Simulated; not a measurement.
A series of calculations on TiO2

## 1. Relaxation

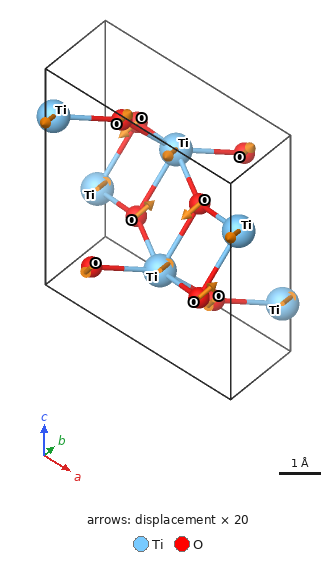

A relaxation of solid TiO₂ (set up in C2/c). The starting structure is drawn; orange arrows show the displacements (the part carried along by the change of the cell is left out), 20 times their true length.

The picture is a ball-and-stick view of the conventional cell (2 times the calculation's cell), seen slightly off an axis. Lengths and directions refer to the drawn axes.

Computed with an electronic-structure code, DFT r2SCAN+U, scalar-relativistic, plane waves, PAW. (plane-wave cutoff 500 eV; k-point mesh 6 × 6 × 6; occupations gaussian; smearing width 0.02 eV; U Ti 4.0 eV; no spin polarisation; cell and atoms relaxed; force threshold 0.005 eV/Å; at most 80 steps)

**Atoms of which element are displaced furthest, and by how much?**

Titanium: up to 0.049 Å, against 0.032 Å for oxygen.

**What did the optimiser do to the structure, and how much energy did it gain?**

The energy falls by 4.3 meV per atom in 4 accepted moves (5 points after the start). The largest force component goes from 0.26 to 0.0018 eV/Å. The pressure goes from −3.10 to 0.00 GPa. The SCF was repeated once at an unchanged geometry on a basis and grid sized afresh for the cell, which shifted the energy by 0.1 meV per atom at most. The largest moves relative to the cell, 0.049 Å, are those of Ti atoms. Largest moves by element: Ti 0.049 Å, O 0.032 Å. The volume changes by −0.9 %, with a 5.412 → 5.370 Å (−0.8 %), b 5.413 → 5.370 Å (−0.8 %), c 5.472 → 5.526 Å (+1.0 %), β 118.8° → 119.1°. Some distances before and after: O–Ti 1.976 → 1.945 Å, Ti–Ti 3.042 → 3.072 Å, Ti–Ti 3.097 → 3.072 Å, O–Ti 1.933 → 1.945 Å. Among the angles between lasting bonds that change: O–Ti–O 176.0° → 180.0°, O–Ti–O 99.4° → 102.6°. The space group (tolerance 0.01 Å) goes from C2/c (No. 15) to I4_1/amd (No. 141).

## 2. Scan

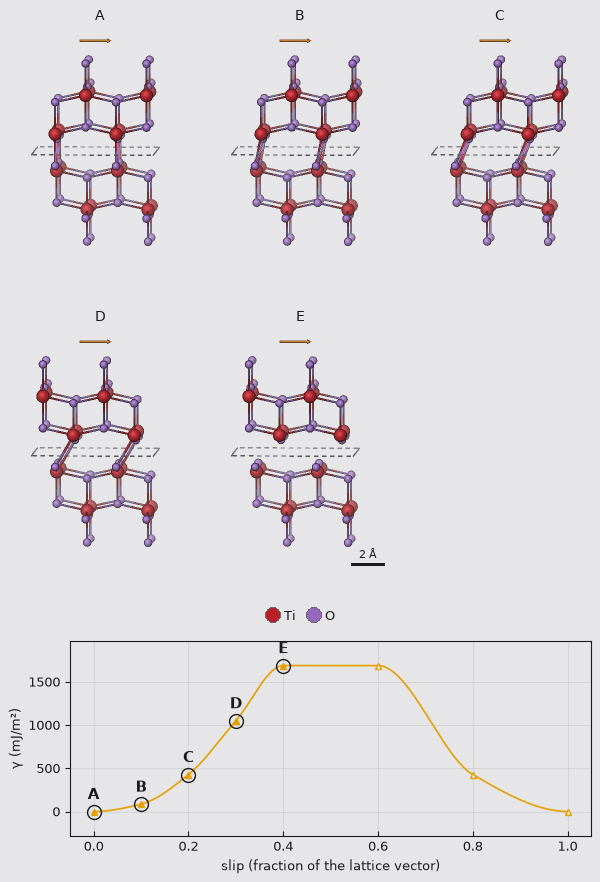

A crystal of TiO₂ (I4_1/amd): the crystal above a cut along the (0 0 1) plane of the conventional cell (between a plane of O below and one of O above, 1.57 Å apart) is slid rigidly by fractions of an in-plane lattice vector 3.80 Å long (a generalised stacking fault). One cut stands in each cell, which starts 9.7 Å high; nothing is relaxed, and the dashed outline marks the cut, the arrow on top the direction of slip. The lettered frames are marked on the plot. Hollow markers are points alike by symmetry, not computed again. The picture is a ball-and-stick view of the layers on both sides of the cut, seen from the side, nearly along the cut plane.

Method: DFT r2SCAN+U, scalar-relativistic, plane waves, PAW. Settings: plane-wave cutoff 500 eV; k-point mesh 6 × 6 × 3; occupations gaussian; smearing width 0.05 eV; U Ti 4.0 eV; no spin polarisation. Energies (free energies at the smearing named) are counted from the relaxed crystal.

Describe the profile.

The curve starts and ends at zero, since a full lattice vector restores the crystal. Its highest computed point is 1688 mJ/m² at slip 0.40 and 0.60. The points are too sparse to place its extrema closely. Relaxation across the fault would lower the values.

The computed points:

```csv
slip (fraction of the lattice vector),γ (mJ/m²)
0.00,0
0.10,86
0.20,428
0.30,1050
0.40,1688
0.60,1688
0.80,428
1.00,0
```

Points that are alike by symmetry were computed once.

## 3. Scan

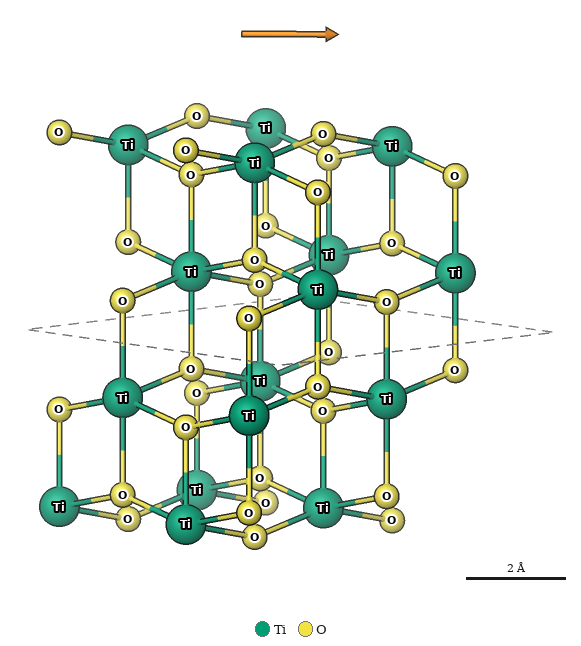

Energy scan for crystalline TiO2 (I4_1/amd), in which the crystal above a cut along the (0 0 1) plane of the conventional cell (between a plane of O below and one of O above, 1.57 Å apart) is slid rigidly by fractions of an in-plane lattice vector 5.37 Å long (a generalised stacking fault). One cut stands in each cell, which starts 9.7 Å high; nothing is relaxed, and the dashed outline marks the cut, the arrow on top the direction of slip. The picture shows the perfect crystal around the cut (dashed). The picture is a ball-and-stick view of the layers on both sides of the cut, seen from the side, nearly along the cut plane.

Level of theory: DFT r2SCAN+U, scalar-relativistic, plane waves, PAW. Set-up: plane-wave cutoff 500 eV; k-point mesh 6 × 6 × 3; occupations gaussian; smearing width 0.05 eV; U Ti 4.0 eV; no spin polarisation. Energies (free energies at the smearing named) are counted from the relaxed crystal.

Input
```yaml
crystal:
  lattice:
    - [-2.6847585539, 2.6847645963, 0.0201584547]
    - [-2.6847585539, -2.6847645963, 0.0201584547]
    - [0.0724013517, 0.0, 9.6598868036]
  atoms:
    - { symbol: Ti, position: [5.1149e-06, 0.2499948851, 0.125] }
    - { symbol: Ti, position: [0.5000051149, 0.7499948851, 0.625] }
    - { symbol: Ti, position: [0.4999948851, 0.2500051149, 0.375] }
    - { symbol: Ti, position: [0.9999948851, 0.7500051149, 0.875] }
    - { symbol: O, position: [8.694e-07, 0.2500062927, 0.3311348886] }
    - { symbol: O, position: [0.5000008694, 0.7500062927, 0.8311348886] }
    - { symbol: O, position: [0.4999991306, 0.2499937073, 0.1688651114] }
    - { symbol: O, position: [0.9999991306, 0.7499937073, 0.6688651114] }
    - { symbol: O, position: [0.4999937073, 0.7499991306, 0.4188651114] }
    - { symbol: O, position: [0.9999937073, 0.2499991306, 0.9188651114] }
    - { symbol: O, position: [6.2927e-06, 0.7500008694, 0.0811348886] }
    - { symbol: O, position: [0.5000062927, 0.2500008694, 0.5811348886] }
basis:
  ecutwfc: 500
kpoints:
  mp_grid: { grid: [6, 6, 3] }
hamiltonian:
  xc: r2scan
  hubbard: { sites: [{ species: Ti, l: d, u_eff: 4.0 }] }
scf:
  occupations: { method: gaussian, width: 0.05 }
output:
  forces: true
  stress: true
  eigenvalues: true
  write_density: true
  write_potential: true
  elf: true
  volumetric_format: npy
```

Launched with:
```bash
dft run input.yaml --threads 2 --pin off --max-ram 5120MiB --backend cpu --events-out ev --progress --plain --runs-dir out
```

What energies does the calculation give (the slip: 0.000, 0.083, 0.167, 0.250, 0.333, 0.500, 0.667, 0.833, 1.000)?

| slip (fraction of the lattice vector) | γ (mJ/m²) |
| --- | --- |
| 0.000 | 0 |
| 0.083 | 603 |
| 0.167 | 2078 |
| 0.250 | 3491 |
| 0.333 | 4253 |
| 0.500 | 4257 |
| 0.667 | 4253 |
| 0.833 | 2078 |
| 1.000 | 0 |

Points that are alike by symmetry were computed once.

The curve starts and ends at zero, since a full lattice vector restores the crystal. Its highest computed point is 4257 mJ/m² at slip 0.50. The points are too sparse to place its extrema closely. Relaxation across the fault would lower the values.

As a plot (hollow markers are points alike by symmetry):

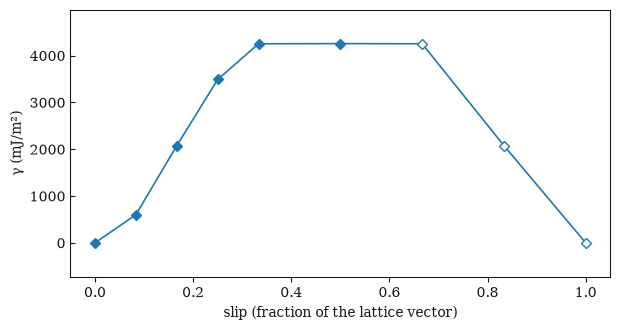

Timing: 10 of the runs behind this (r2SCAN+U single point; inputs of 12 atoms) needed 33 to 56 s of wall time each (median 53 s), on 2 threads of Arm Neoverse V2. The hosts were shared, so the times are rough. The program was a development build.
